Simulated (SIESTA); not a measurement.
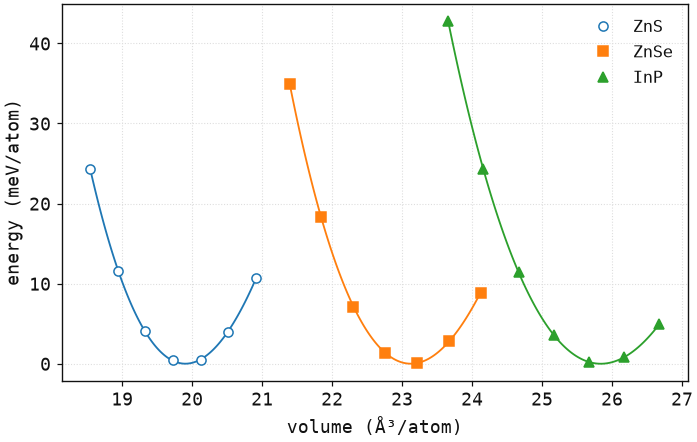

The plot gives the computed energy against volume, with one curve for each compound, for InP, ZnS and ZnSe (all in space group F-43m (No. 216)).

How it was computed, with SIESTA 5.4.2: DFT in numerical atomic orbitals with pseudopotentials, no spin polarisation; energies at scaled volumes of the given cell, shape and fractions fixed, counted from the fit's minimum, third-order Birch-Murnaghan fit. Level: PBE with D3(BJ).

occupations Fermi–Dirac; smearing width 0.05 eV; potentials PseudoDojo 0.4 standard, converted to PSML.

Settings that differ: ZnS: k mesh 9×9×9; ZnSe: k mesh 8×8×8; InP: k mesh 8×8×8.

Q: Order the curves by fitted equilibrium volume, smallest first.

A: ZnS 19.902, ZnSe 23.124, InP 25.839 Å³/atom.

Note: mulliken charges of long orbitals (ZnSe, InP); short basis over semicore shells (ZnS, ZnSe); valence orbitals made in semicore potential (ZnS, ZnSe).

Time and hardware: 3 timed runs behind this (PBE+D3(BJ) equation of state; inputs of 2 atoms) needed 2.1 to 4.4 min of wall time each, on one thread of Arm Neoverse V1. The hosts were shared with other jobs, which can slow a run.
